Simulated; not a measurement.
# Energy of TiAl along a shift of atoms along one path

System: TiAl (Amm2, 2 atoms in the cell).
Method: DFT LDA, scalar-relativistic, plane waves, PAW, no spin polarisation.

The 8 runs differ only in the geometry, by a shift of atoms along one path in a fixed cell. The shift s is measured from run 5: Ti1 moves along the Cartesian direction (−0.71, −0.71, 0.00). The structure derives from an entry of the Crystallography Open Database.

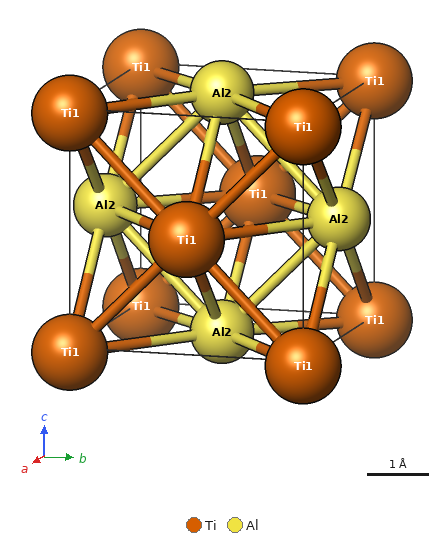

Figure 1. The structure of run 5 (ball-and-stick view of the cell 2 times as large as that of the calculation, set on its symmetry axes, seen slightly off an axis; atoms are numbered from 1 in the order of the input).

### Input of run 5
```yaml
crystal:
  lattice:
    - [2.8373, 0.0, 0.0]
    - [0.0, 2.8373, 0.0]
    - [0.0, 0.0, 4.0591]
  atoms:
    - { symbol: Ti, position: [-0.0186913645, -0.0186913645, 0.0] }
    - { symbol: Al, position: [0.5, 0.5, 0.5] }
basis:
  ecutwfc: 420
kpoints:
  mp_grid: { grid: [8, 8, 6] }
hamiltonian:
  xc: lda
scf:
  occupations: { method: gaussian, width: 0.15 }
output:
  forces: true
  stress: true
  eigenvalues: true
```

Command:
```bash
dft run input.yaml --threads 1 --pin off --max-ram 2560MiB --backend cpu --events-out ev --progress --plain --runs-dir out
```

Run 2 differs from it as follows:
```diff
-    - { symbol: Ti, position: [-0.0186913645, -0.0186913645, 0.0] }
+    - { symbol: Ti, position: [0.0249218194, 0.0249218194, 0.0] }
```

### Results, with one run withheld

```tsv
run	shift s of Ti1 (Å)	free energy per atom, from the lowest run given (meV)	pressure (GPa)	force along the path (eV/Å)
1	−0.2750	40.08	−6.34	0.816
2	−0.1750	?	?	?
3	−0.0500	0.00	−7.29	−0.102
4	−0.0250	1.90	−7.24	−0.203
5	0.0000	5.08	−7.17	−0.305
6	0.0500	15.26	−6.93	−0.509
7	0.0750	22.26	−6.76	−0.611
8	0.1000	30.53	−6.56	−0.713
```

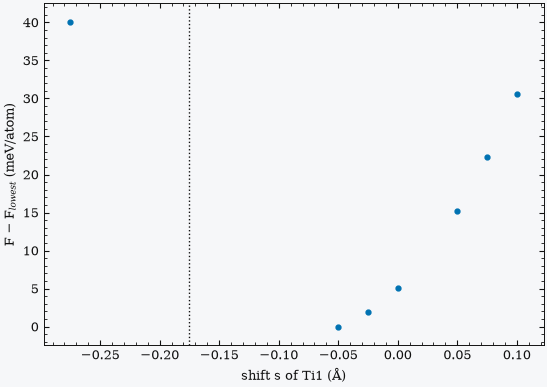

Figure 2. Free energy per atom of the runs given; the dotted line marks run 2.

Estimate the energy of run 2 from the others.

A cubic polynomial in the coordinate, fitted to the 7 runs given, misses them by under 0.01 meV per atom. With x = s + 0.0179, it reads F = 2.6761 + 116.14 x + 1018.4 x² + 3.2867 x³ (meV per atom). At run 2 it gives 9.55 meV per atom, and the run itself gives 9.53. The slope of the fit gives a force −dF/ds of 0.407 eV/Å along the path (summed over the atoms that move), and the printed forces give 0.407 eV/Å. The fit has its minimum at s = −0.0749 Å.

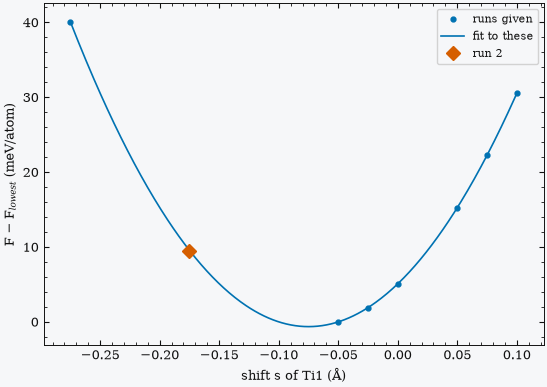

Figure 3. The fit and the withheld run.

### Output, shortened to warnings, some set-up lines, iterations and results (run 2)
```
Basis set: ecut = 420 eV, 657 PW (Γ)
Symmetry: 4 space group operations
k-points: 84 of 384 (time reversal used)
Initial density: superposition of atomic densities (neutral atoms: chi_scale 0, normalization atom), corrected by the library's trained network
[...]
SCF iter   1: F=—  HF=-2963.961867 eV  |F-HF|=—  |Δ(HF+E_count)|=         —  Δρ=4.64e-3  dr2=6.69e-3  ethr=1.77e-3  ⟨swp⟩=5.0  Hψ=5007  notcnv=0
SCF iter   2: F=—  HF=-2963.961333 eV  |F-HF|=—  |Δ(HF+E_count)|=   5.33e-4  Δρ=3.03e-3  dr2=4.14e-3  ethr=4.46e-5  ⟨swp⟩=1.0  Hψ=1680  notcnv=0
SCF iter   3: F=—  HF=-2963.960630 eV  |F-HF|=—  |Δ(HF+E_count)|=   7.04e-4  Δρ=3.00e-4  dr2=1.79e-5  ethr=2.76e-5  ⟨swp⟩=1.6  Hψ=1068  notcnv=0
SCF iter   4: F=—  HF=-2963.960630 eV  |F-HF|=—  |Δ(HF+E_count)|=   8.97e-8  Δρ=7.22e-5  dr2=2.43e-6  ethr=1.19e-7  ⟨swp⟩=2.5  Hψ=1549  notcnv=0
SCF iter   5: F=—  HF=-2963.960629 eV  |F-HF|=—  |Δ(HF+E_count)|=   3.58e-7  Δρ=2.29e-5  dr2=1.54e-7  ethr=1.62e-8  ⟨swp⟩=2.2  Hψ=1304  notcnv=0
SCF iter   6: F=-2963.960629 eV  HF=-2963.960629 eV  |F-HF|=6.14e-10  |Δ(HF+E_count)|=   2.15e-8  Δρ=2.76e-6  dr2=1.19e-9  ethr=6.67e-10  ⟨swp⟩=5.1  Hψ=4160  notcnv=0
SCF 1 converged in 6 iterations: F = -2963.960629 eV  dr2 = 1.19e-9
SCF converged after 6 iterations
Free energy (F): -2963.960629 eV
Harris-Foulkes:  -2963.960629 eV  (|F-HF|=6.14e-10)
Internal energy: -2963.935145 eV  (E = F + TS)
E sigma→0 (E₀):  -2963.947887 eV
Entropy (-TS):   -0.025484 eV (-12.742 meV/atom)
Fermi energy:    10.572699 eV
--- Per-component energies (eV) ---
  E_band       = -167.503452
  E_kinetic    = 295.957940
  E_local      = -1083.394767  (includes V_loc(G=0)·N_el)
  E_nonlocal   = 23.664964
  E_hartree    = 461.857695
  E_xc         = -136.207314
  E_vxc        = -151.204265  (∫ρ·V_xc dr)
  E_paw        = -1442.770005  (= ΣΔE_a)
  E_vpaw       = -176.241996  (= ΣTr[D̂ρ^β])
  E_aug_tail   = 0.000097  (compensation charges beyond the density's cutoff)
  E_ewald      = -1083.425423
  E_core_change = 0.381667  (= ΣΔE_core)
  E_smearing   = -0.025484  (= −TS)
  E_closure    = -0.000000  (closes the sum)
  Σ components = -2963.960629   (vs F -2963.960629, Δ=0.00e0)
--- Forces (eV/Å), atoms counted from 1 ---
  atom   1  Ti    -0.28778318    -0.28778318     0.00000000
  atom   2  Al     0.28778201     0.28778201     0.00000000
  max |Σ_I F_I| component: 1.17e-6 eV/Å
--- Stress (GPa, compression-positive) ---
       -7.184723       0.153475       0.000000
        0.153475      -7.184723       0.000000
        0.000000       0.000000      -6.818593
  P = ⅓ Tr σ = -7.0627 GPa (-70.627 kbar)
```

Cost: 8 timed runs behind this (LDA single point; inputs of 2 atoms) took 1.5 to 2.2 s of wall time each (median 1.6 s), on one thread of Intel Xeon 6975P-C (Granite Rapids). The hosts were shared, so the times are rough. The program was a development build.
